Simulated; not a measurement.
Given this structure:

```xyz
27
Lattice="8.0267 0.0000 0.0000 0.0000 5.6757 0.0000 0.0000 0.0000 27.5587" Properties=species:S:1:pos:R:3 pbc="T T T"
Ga    2.0067    2.8379    9.7621
Ga    6.0200    2.8379    9.7621
As    4.0134    1.4189    9.7621
As    0.0000    1.4189    9.7621
Ga    4.0134    0.0000   11.7687
Ga    0.0000    0.0000   11.7687
As    6.0200    4.2568   11.7687
As    2.0067    4.2568   11.7687
Ga    6.0192    2.8306   13.7493
Ga    2.0059    2.8605   13.7863
As    0.0047    1.4335   13.7564
As    4.0076    1.4346   13.7517
Ga    0.0109    0.0238   15.7665
Ga    4.0044    0.0302   15.7630
As    2.0093    4.3106   15.7800
As    6.0195    4.3154   15.6904
H     2.0065    3.7668    8.4919
H     6.0203    3.7565    8.4839
H     4.0148    0.5187    8.5413
H     8.0253    0.5165    8.5429
Cl    7.8499    1.2972   17.5657
Cl    4.1262    1.3247   17.5472
H     2.0074    3.6155   17.1641
H     6.0193    3.4366   16.9236
O     1.9265    3.2828   18.9716
H     1.2830    2.5567   18.8481
H     2.7709    2.8079   19.0748
```

What does this file describe?

Chemical formula Ga$_{8}$As$_{8}$H$_{8}$Cl$_{2}$O. Atoms per cell: 27 (8 Ga, 8 As, 8 H, 2 Cl, 1 O). About every Cl there is one Ga at 2.21 Å. O is coordinated by two H in a bent arrangement at 0.97 Å.

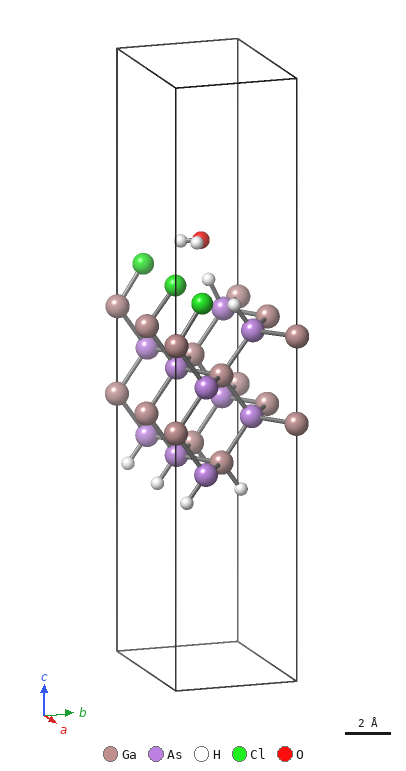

The crystal in a ball-and-stick representation, seen slightly off an axis. The lines enclose the simulation cell; boundary atoms appear with their images. Finite groups of bonded atoms are drawn whole. Colours: gallium pink, arsenic purple, hydrogen white, chlorine green, oxygen red.

Provenance: a structure based on an entry of the Crystallography Open Database, from which, or from its relaxed cell, a slab was cut and an adsorbate added. The atoms were relaxed in a fixed cell with DFT PBE+D3(BJ), scalar-relativistic, plane waves, PAW, but for eight held in place.

Cost: the PBE+D3(BJ) relaxation behind this (27 atoms in its input) took 13 min of wall time on 4 threads of Intel Xeon 6975P-C (Granite Rapids), with a peak memory of 3.2 GiB. The command was `dft run input.yaml --threads 4 --pin off --max-ram 10240MiB --backend cpu --events-out ev --progress --plain --runs-dir out`. The host was shared with other jobs. The program was a development build.
